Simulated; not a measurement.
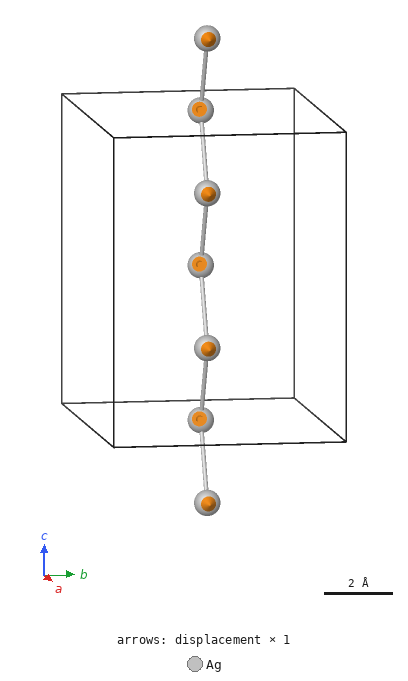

This is a relaxation of a wire of composition Ag. The starting structure is drawn; orange arrows show the displacements (the part carried along by the change of the cell is left out), at their true length.

The picture is a ball-and-stick view of the 2 repeat of the cell, with the vacuum cut short, seen from a free direction.

Case: zigzag chain of atoms.

Theory: DFT PBEsol, scalar-relativistic, plane waves, PAW. (plane-wave cutoff 420 eV; k-point mesh 1 × 1 × 14; occupations gaussian; smearing width 0.05 eV; collinear spin; cell relaxed at fixed a, b, alpha, beta, gamma; force threshold 0.01 eV/Å; at most 45 steps)

### What did the optimiser do to the structure, and how much energy did it gain?

The largest moves relative to the structure's centre, 0.59 Å, are those of Ag atoms. Along the periodic axis the drawn cell goes c 9.289 → 5.361 Å (−42.3 %). Some distances before and after: Ag–Ag 4.644 → 2.680 Å, Ag–Ag 2.596 → 2.690 Å. New near contacts form: Ag–Ag (4.64 → 2.68 Å). Bond angles that change, for instance: Ag–Ag–Ag 126.9° → 59.8°. Over 12 accepted moves (14 points after the start) the energy falls by 0.803 eV per cell of the calculation. The largest force component goes from 0.013 to 0.00068 eV/Å. The line search rejected the trial step at point 10 of the run, counted from 0. The SCF was repeated once at an unchanged geometry on a basis and grid sized afresh for the cell, which shifted the energy by 2.1 meV per cell of the calculation at most. The program noted that the starting moments weren't kept. The run may lie on a higher electronic state than the lowest, so the end point isn't shown to be the ground-state structure.

Limits of the set-up: the k-point mesh may be coarse for a cell with partly filled bands.

Run time: a run of the PBEsol cell relaxation behind this (2 atoms in its input) took 44 s of wall time on 2 threads of AMD EPYC 9R45 (Zen 5), with a peak memory of 0.72 GiB. Command: `dft run input.yaml --threads 2 --pin off --max-ram 5120MiB --backend cpu --events-out ev --progress --plain --runs-dir out`. The host was shared with other jobs. The program was a development build.
